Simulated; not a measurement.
InGaAsP: space group Pmm2 (No. 25), a = 4.050 Å, b = 4.076 Å, c = 5.801 Å, α = 90.00°, β = 90.00°, γ = 90.00°. Origin: the geometry relaxed with DFT PBEsol, scalar-relativistic, plane waves, PAW. Forms under 0.4 % of the area are left out. Forms are taken in the Laue class: a face and its opposite count as one form.

**Which faces does the BFDH rule predict for this crystal?**

The forms computed, by share of the surface:

```csv
form,faces,d (Å),share of area (%)
{001},2,5.801,41.7
{010},2,4.076,29.3
{100},2,4.050,29.1
```

Widths along a, b and c stand as 1.00 : 0.99 : 0.70.

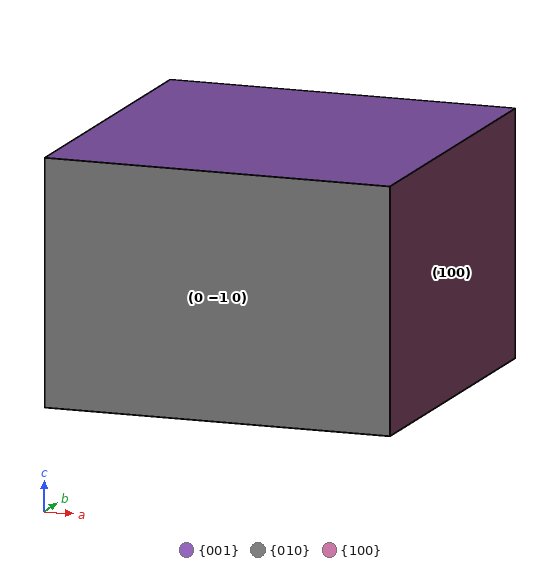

The computed shape, faces indexed. The rule is geometric and ignores bonding and growth conditions.

The PBEsol cell relaxation behind this (8 atoms in its input) took 6 min on one thread of Arm Neoverse V1, with a peak memory of 0.7 GiB. The host was shared, so the time is rough. The program was a development build.
